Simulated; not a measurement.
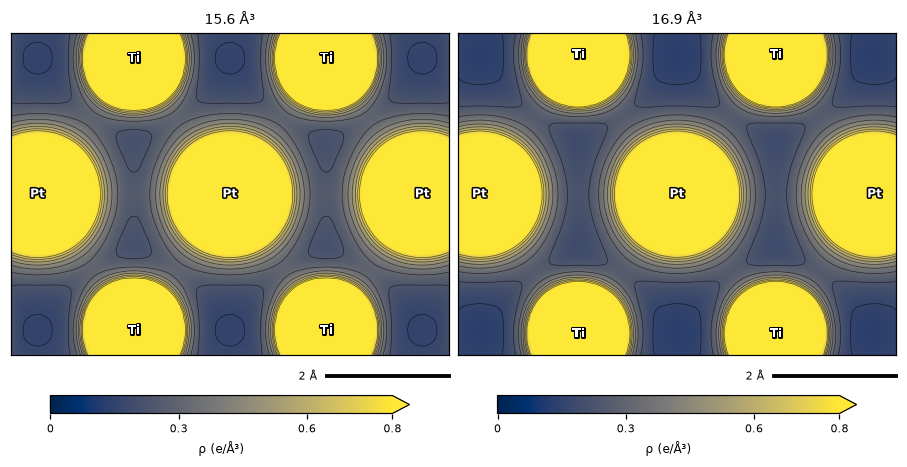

TiPt. The valence pseudo-density of cells scaled evenly to different volumes (given per atom above each panel), on the (011) plane of each (indices in the axes of the cell below), at one length scale and on one colour scale.

Computed with Kohn-Sham DFT of a periodic cell, PBE, built-in PAW.

The density is the valence pseudo-density of a PAW calculation; it isn't the true density close to the nuclei.

The largest cell:

```xyz
2
Lattice="3.2340 0.0000 0.0000 0.0000 3.2340 0.0000 0.0000 0.0000 3.2340" Properties=species:S:1:pos:R:3 pbc="T T T"
Pt    0.0000    0.0000    0.0000
Ti    1.6170    1.6170    1.6170
```

| volume (Å³/atom) | Ti–Pt contact in the plane (Å) | ρ at its midpoint (e/Å³) | pressure (GPa) | 
| --- | --- | --- | --- |
| 15.61 | 2.727 | 0.330 | 5.8 | 
| 16.26 | 2.764 | ? | ? | 
| 16.91 | 2.801 | 0.293 | −8.2 | 

What values belong in the row with question marks?

Over the known rows ln ρ falls by 1.61 per Å of Ti–Pt distance (the line through the two), which gives 0.311 e/Å³ at 2.764 Å; the calculation gives 0.311 e/Å³. For the pressure, a straight line in volume between the neighbouring rows gives −1.2 GPa; the calculation gives −1.9, lower because pressure rises ever faster on compression.

Run times: 3 timed runs behind this (PBE single point; inputs of 2 atoms) needed 0.93 to 0.96 s of wall time each, on 2 threads of Arm Neoverse V2. Launch command: `dft run input.yaml --threads 2 --pin off --max-ram 5120MiB --backend cpu --events-out ev --progress --plain --runs-dir out`. The hosts were shared, and the program was a development build.
